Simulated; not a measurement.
## Two runs on ZnSe

System: ZnSe (Imm2, 2 atoms in the cell).
Method of run A: DFT r2SCAN, scalar-relativistic, plane waves, PAW, no spin polarisation.

The structure derives from an entry of the Crystallography Open Database. Text and figures count atoms from 1; the logs count them from 0 in places.

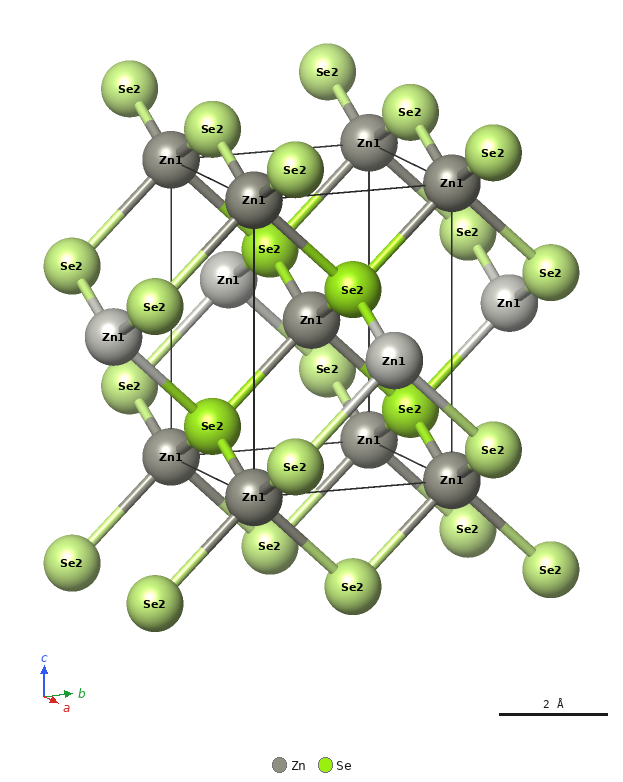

Fig. 1: The structure as given in the input (ball-and-stick view of the cell 2 times as large as that of the calculation, set on its symmetry axes, seen slightly off an axis; neighbours outside the cell are drawn fainter; atoms are numbered from 1 in the order of the input).

### Input file, run A
```yaml
crystal:
  lattice:
    - [0.0, 2.8338, 2.8338]
    - [2.8338, 0.0, 2.8338]
    - [2.8338, 2.8338, 0.0]
  atoms:
    - { symbol: Zn, position: [0.0, 0.0, 0.0] }
    - { symbol: Se, position: [0.6706013127, 0.8293986873, 0.6706013127] }
basis:
  ecutwfc: 500
kpoints:
  mp_grid: { grid: [8, 8, 8] }
hamiltonian:
  xc: r2scan
scf:
  occupations: { method: gaussian, width: 0.05 }
output:
  forces: true
  stress: true
  eigenvalues: true
```

Launched with:
```bash
dft run input.yaml --threads 1 --pin off --max-ram 2560MiB --backend cpu --events-out ev --progress --plain --runs-dir out
```

Hardware: 1 thread of Intel Xeon @ 2.50GHz (Skylake/Cascade Lake), 32 GiB of memory available, shared host.

### Output, shortened to warnings, some set-up lines, iterations and results (run A)
```
Basis set: ecut = 500 eV, 1139 PW (Γ), exchange–correlation on 120×120×120 points (64 copies of the dense FFT grid, shifted against one another)
Symmetry: 4 space group operations
k-points: 95 of 512 (time reversal used)
Initial density: superposition of atomic densities (neutral atoms: chi_scale 0, normalization atom), corrected by the library's trained network
[...]
SCF iter   1: F=—  HF=-8804.977114 eV  |F-HF|=—  |Δ(HF+E_count)|=         —  Δρ=1.40e-2  dr2=4.13e-2  dr2_τ=7.56e-3  ethr=1.77e-3  ⟨swp⟩=5.6  Hψ=8986  notcnv=0
SCF iter   2: F=—  HF=-8804.977846 eV  |F-HF|=—  |Δ(HF+E_count)|=   7.32e-4  Δρ=3.23e-3  dr2=5.20e-3  dr2_τ=1.90e-4  ethr=1.47e-4  ⟨swp⟩=2.1  Hψ=3616  notcnv=0
SCF iter   3: F=—  HF=-8804.974373 eV  |F-HF|=—  |Δ(HF+E_count)|=   3.47e-3  Δρ=2.67e-3  dr2=1.34e-3  dr2_τ=1.20e-5  ethr=1.86e-5  ⟨swp⟩=2.0  Hψ=2850  notcnv=0
SCF iter   4: F=—  HF=-8804.974551 eV  |F-HF|=—  |Δ(HF+E_count)|=   1.77e-4  Δρ=5.49e-4  dr2=8.27e-5  dr2_τ=4.12e-6  ethr=4.79e-6  ⟨swp⟩=2.0  Hψ=3229  notcnv=0
SCF iter   5: F=—  HF=-8804.974542 eV  |F-HF|=—  |Δ(HF+E_count)|=   8.67e-6  Δρ=3.66e-5  dr2=4.07e-7  dr2_τ=1.91e-8  ethr=2.95e-7  ⟨swp⟩=2.0  Hψ=3040  notcnv=0
SCF iter   6: F=—  HF=-8804.974542 eV  |F-HF|=—  |Δ(HF+E_count)|=   1.41e-7  Δρ=1.77e-5  dr2=1.06e-7  dr2_τ=3.30e-9  ethr=3.57e-10  ⟨swp⟩=6.4  Hψ=8516  notcnv=0
SCF iter   7: F=-8804.974542 eV  HF=-8804.974542 eV  |F-HF|=5.09e-9  |Δ(HF+E_count)|=   1.13e-8  Δρ=4.36e-6  dr2=4.28e-9  dr2_τ=1.22e-10  ethr=3.57e-10  ⟨swp⟩=4.5  Hψ=6215  …
SCF 1 converged in 7 iterations: F = -8804.974542 eV  dr2 = 4.28e-9
SCF converged after 7 iterations
Free energy (F): -8804.974542 eV
Harris-Foulkes:  -8804.974542 eV  (|F-HF|=5.09e-9)
Internal energy: -8804.974542 eV  (E = F + TS)
E sigma→0 (E₀):  -8804.974542 eV
Fermi energy:    7.545490 eV
--- Per-component energies (eV) ---
  E_band       = -402.878106
  E_kinetic    = 250.760117
  E_local      = -4441.502068  (includes V_loc(G=0)·N_el)
  E_nonlocal   = 22.026400
  E_hartree    = 2059.892853
  E_xc         = -222.895202
  E_vxc        = -160.207877  (∫ρ·V_xc dr)
  E_paw        = -3774.240528  (= ΣΔE_a)
  E_vpaw       = -201.877192  (= ΣTr[D̂ρ^β])
  E_aug_tail   = -0.000239  (compensation charges beyond the density's cutoff)
  E_vtau       = 8.139330  (kinetic-family band-sum trace: ∫τ·v_τ [+ j·A + Jᵃ·Aᵃ] dr)
  E_ewald      = -2697.068487
  E_core_change = -1.947389  (= ΣΔE_core)
  E_smearing   = -0.000000  (= −TS)
  E_closure    = -0.000000  (closes the sum)
  Σ components = -8804.974542   (vs F -8804.974542, Δ=0.00e0)
--- Forces (eV/Å), atoms counted from 1 ---
  atom   1  Zn    -0.00000000    -2.19593571    -0.00000000
  atom   2  Se     0.00000000     2.19591212    -0.00000000
  max |Σ_I F_I| component: 2.36e-5 eV/Å
--- Stress (GPa, compression-positive) ---
        6.850059      -0.000000      -9.346162
        0.000000       1.583895       0.000000
       -9.346162       0.000000       6.850059
  P = ⅓ Tr σ = 5.0947 GPa (50.947 kbar)
```

Run B used a changed input.

### The two runs side by side

```csv
quantity,run A,run B
outcome,converged,converged
free energy per atom (eV),−4402.4873,−4402.3713
gap on the mesh (eV),1.81,1.78
pressure (GPa),5.09,7.10
largest force (eV/Å),2.196,4.063
SCF iterations,7,6
irreducible k-points,95,260
plane waves at Γ,1139,1139
wall time (shared host),14 s,32 s
```

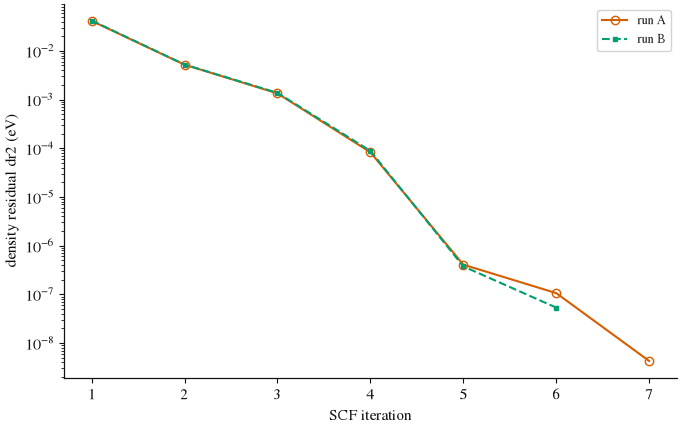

Fig. 2: Convergence of the two runs: density residual dr2 against the SCF iteration. Run A takes 7 iterations in all, and run B takes 6.

Which change of the input explains these differences?

The change (lines with − go, lines with + come):
```diff
-    - { symbol: Se, position: [0.6706013127, 0.8293986873, 0.6706013127] }
+    - { symbol: Se, position: [0.6309019691, 0.7896993436, 0.7103006564] }
```

With the same functional and potentials, run B lies 116.0 meV per atom higher. The gap on the mesh goes from 1.81 to 1.78 eV. The pressure goes from 5.09 to 7.10 GPa. The largest force goes from 2.196 to 4.063 eV/Å. The SCF takes 6 iterations against 7. The irreducible k-points go from 95 to 260. On the same kind of shared host run B took about 2.3 times as long.

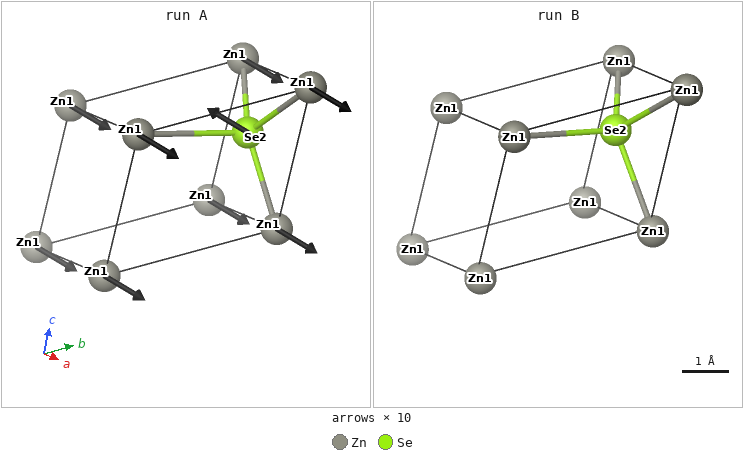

Fig. 3: The two input geometries at one scale (ball-and-stick view of the cell of the calculation, seen slightly off an axis). The black arrows on the first give the shifts of the atoms relative to the cell, magnified 10 times. The largest moves, 0.11 Å, are those of Zn1 and Se2. Largest moves by element: Zn 0.11 Å, Se 0.11 Å. The cell doesn't change. Among the contacts that change: Zn1–Se2 2.225 → 2.375 Å.

### Output, shortened to warnings, some set-up lines, iterations and results (run B)
```
Basis set: ecut = 500 eV, 1139 PW (Γ), exchange–correlation on 120×120×120 points (64 copies of the dense FFT grid, shifted against one another)
Symmetry: 1 space group operations
k-points: 260 of 512 (time reversal used)
Initial density: superposition of atomic densities (neutral atoms: chi_scale 0, normalization atom), corrected by the library's trained network
[...]
SCF iter   1: F=—  HF=-8804.745012 eV  |F-HF|=—  |Δ(HF+E_count)|=         —  Δρ=1.41e-2  dr2=4.19e-2  dr2_τ=8.68e-3  ethr=1.77e-3  ⟨swp⟩=5.7  Hψ=24827  notcnv=0
SCF iter   2: F=—  HF=-8804.745867 eV  |F-HF|=—  |Δ(HF+E_count)|=   8.55e-4  Δρ=3.24e-3  dr2=5.23e-3  dr2_τ=1.94e-4  ethr=1.50e-4  ⟨swp⟩=2.0  Hψ=9911  notcnv=0
SCF iter   3: F=—  HF=-8804.742348 eV  |F-HF|=—  |Δ(HF+E_count)|=   3.52e-3  Δρ=2.70e-3  dr2=1.37e-3  dr2_τ=1.23e-5  ethr=1.87e-5  ⟨swp⟩=2.0  Hψ=7800  notcnv=0
SCF iter   4: F=—  HF=-8804.742532 eV  |F-HF|=—  |Δ(HF+E_count)|=   1.84e-4  Δρ=5.61e-4  dr2=8.84e-5  dr2_τ=4.43e-6  ethr=4.88e-6  ⟨swp⟩=2.0  Hψ=8840  notcnv=0
SCF iter   5: F=—  HF=-8804.742522 eV  |F-HF|=—  |Δ(HF+E_count)|=   9.62e-6  Δρ=3.57e-5  dr2=3.75e-7  dr2_τ=2.04e-8  ethr=3.16e-7  ⟨swp⟩=2.0  Hψ=8320  notcnv=0
SCF iter   6: F=-8804.742522 eV  HF=-8804.742522 eV  |F-HF|=2.11e-8  |Δ(HF+E_count)|=   1.69e-7  Δρ=1.36e-5  dr2=5.34e-8  dr2_τ=2.45e-9  ethr=3.57e-10  ⟨swp⟩=5.8  Hψ=21946  …
SCF 1 converged in 6 iterations: F = -8804.742522 eV  dr2 = 5.34e-8
SCF converged after 6 iterations
Free energy (F): -8804.742522 eV
Harris-Foulkes:  -8804.742522 eV  (|F-HF|=2.11e-8)
Internal energy: -8804.742522 eV  (E = F + TS)
E sigma→0 (E₀):  -8804.742522 eV
Fermi energy:    7.539602 eV
--- Per-component energies (eV) ---
  E_band       = -403.872090
  E_kinetic    = 251.128931
  E_local      = -4455.526867  (includes V_loc(G=0)·N_el)
  E_nonlocal   = 21.875935
  E_hartree    = 2066.143547
  E_xc         = -223.097279
  E_vxc        = -160.493897  (∫ρ·V_xc dr)
  E_paw        = -3773.926914  (= ΣΔE_a)
  E_vpaw       = -201.294794  (= ΣTr[D̂ρ^β])
  E_aug_tail   = -0.000247  (compensation charges beyond the density's cutoff)
  E_vtau       = 8.161977  (kinetic-family band-sum trace: ∫τ·v_τ [+ j·A + Jᵃ·Aᵃ] dr)
  E_ewald      = -2689.392240
  E_core_change = -1.947389  (= ΣΔE_core)
  E_smearing   = -0.000000  (= −TS)
  E_closure    = 0.000000  (closes the sum)
  Σ components = -8804.742522   (vs F -8804.742522, Δ=0.00e0)
--- Forces (eV/Å), atoms counted from 1 ---
  atom   1  Zn     2.34952660    -2.60851763    -2.04446849
  atom   2  Se    -2.34957848     2.60855005     2.04449799
  max |Σ_I F_I| component: 5.19e-5 eV/Å
--- Stress (GPa, compression-positive) ---
       10.511582      -6.838547     -11.020951
       -6.838549       3.352853       6.214934
      -11.020951       6.214932       7.431184
  P = ⅓ Tr σ = 7.0985 GPa (70.985 kbar)
```
